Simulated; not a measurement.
**AlP (P6_3mc): calculation of the dielectric tensor and Born charges, by script**

How polarisable is AlP (P6_3mc), and how large are its Born charges? Aim: a calculation of the dielectric tensor and Born charges, for AlP (P6_3mc), run from a script.

Computed with an electronic-structure code, driven from Python. Level of theory: DFT PBEsol, plane waves, PAW.

## Step 1: Starting point

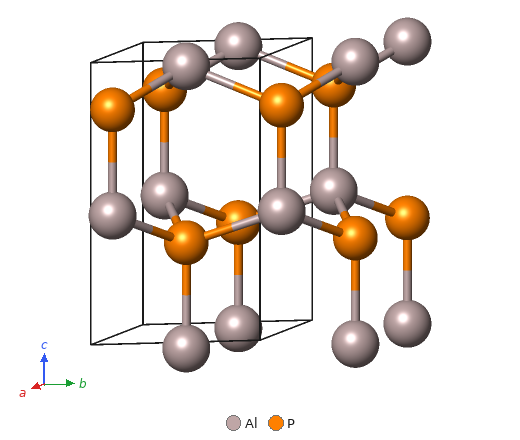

The structure that the script starts from, seen slightly off an axis (aluminium light grey, phosphorus orange). 2×2×1 cells are drawn. Atoms on cell faces are repeated.

No structure file is read: the coordinates are typed or built in the script.

## Step 2: The code

eps_alp.py

```python
import logging
import sys
import warnings

import dft as az
import numpy as np
from pymatgen.core import Lattice, Structure
from pymatgen.io.ase import AseAtomsAdaptor

logging.basicConfig(stream=sys.stdout, format="%(name)s: %(message)s")
log = logging.getLogger("calc")
log.setLevel(logging.INFO)


def main() -> None:
    warnings.simplefilter("ignore", az.DeckWarning)

    pmg_structure = Structure(
        Lattice([(3.863483, 0.0, 0.0), (-1.931741, 3.345874, 0.0), (0.0, 0.0, 6.341443)]),
        ["Al", "Al", "P", "P"],
        [
            (1 / 3, 2 / 3, 6.9e-05),
            (2 / 3, 1 / 3, 0.500069),
            (1 / 3, 2 / 3, 0.374931),
            (2 / 3, 1 / 3, 0.874931),
        ],
    )
    structure = az.Crystal.from_ase(AseAtomsAdaptor.get_atoms(pmg_structure))

    base = (
        structure.calculation()
        .functional("PBEsol")
        .kpoints(6, 6, 4)
        .scf(tolerance=1e-09)
        .occupations("fixed")
        .dielectric()
    )
    result = base.run(threads=1, pin="off")
    response = result.dielectric
    eps = np.asarray(response.eps_inf)

    log.info("eps_inf")
    print(np.round(eps, 3) + 0.0)
    for index, (site, z) in enumerate(zip(result.lattice.sites, response.zstar_e)):
        print("Born charge tensor of", site.symbol, index)
        print(np.round(z, 3) + 0.0)
    log.info(f"charge neutrality missed by {response.zstar_sum_residual_pre_e:.4f} e before the sum rule")


if __name__ == "__main__":
    main()
```

## Step 3: The calls as engine input

The engine receives this input:

```yaml
crystal:
  lattice:
    - [3.863483, 0.0, 0.0]
    - [-1.931741, 3.345874, 0.0]
    - [0.0, 0.0, 6.341443]
  atoms:
    - { symbol: Al, position: [0.3333333333333333, 0.6666666666666666, 6.9e-05] }
    - { symbol: Al, position: [0.6666666666666666, 0.3333333333333333, 0.500069] }
    - { symbol: P, position: [0.3333333333333333, 0.6666666666666666, 0.374931] }
    - { symbol: P, position: [0.6666666666666666, 0.3333333333333333, 0.8749309999999999] }
kpoints:
  mp_grid:
    grid: [6, 6, 4]
hamiltonian:
  xc: pbesol
scf:
  convergence:
    dr2_threshold: 1.0e-09
  occupations:
    method: fixed
dielectric: {}
```

## Step 4: Launch

Started as:

```bash
> python eps_alp.py
```

What it wrote:

```text
calc: eps_inf
[[8.262 0.    0.   ]
 [0.    8.262 0.   ]
 [0.    0.    8.642]]
Born charge tensor of Al 0
[[2.177 0.    0.   ]
 [0.    2.177 0.   ]
 [0.    0.    2.349]]
Born charge tensor of Al 1
[[2.177 0.    0.   ]
 [0.    2.177 0.   ]
 [0.    0.    2.349]]
Born charge tensor of P 2
[[-2.177  0.     0.   ]
 [ 0.    -2.177  0.   ]
 [ 0.     0.    -2.349]]
Born charge tensor of P 3
[[-2.177  0.     0.   ]
 [ 0.    -2.177  0.   ]
 [ 0.     0.    -2.349]]
calc: charge neutrality missed by 0.0055 e before the sum rule
```

It took 61 s on 1 thread of Arm Neoverse V2, shared host; peak memory 0.73 GiB.

## Step 5: The run's own record

The report of the run holds:

```csv
item,value
SCF cycles in all,12
k-points solved,47
plane waves,1617
bands,12
valence electrons,16
free energy (eV),-2531.44923
Fermi level (eV),5.027
"lowest empty less highest filled level on the mesh, by band count (eV)",1.824
```

## Step 6: Dielectric response

Electronic dielectric tensor:

```
8.262 0.000 0.000
0.000 8.262 0.000
0.000 0.000 8.642
```

```csv
atom,Z*xx,Z*yy,Z*zz
Al1,2.177,2.177,2.349
Al2,2.177,2.177,2.349
P3,-2.177,-2.177,-2.349
P4,-2.177,-2.177,-2.349
```

## Step 7: Outcome

| quantity | value |
| --- | --- |
| free energy | -2531.4492 eV (-632.8623 eV/atom) |
| gap on the mesh | 1.82 eV |
| electronic dielectric constant | 8.26 to 8.64 |
| largest mean Born charge | +2.23 e on Al |

What this shows: The mean electronic dielectric constant of 8.39 means a refractive index near 2.90 below the gap, with birefringence. The ions' share of the static constant isn't in it. On the mesh the gap is 1.82 eV; the true edges may lie between its points. Gaps at this rung are as a rule too small against experiment. The Fermi level of a run with fixed occupations marks the highest occupied state on its mesh, not mid-gap. Averages over directions belong to no single polarisation, least of all in layered crystals. This cell is a computed structure, which may not be the phase found in nature. This is the electronic (clamped-ion) response; a semilocal gap that is too small tends to raise it. The typed mesh is that of the SCF; the response is solved on denser meshes that the run picks.
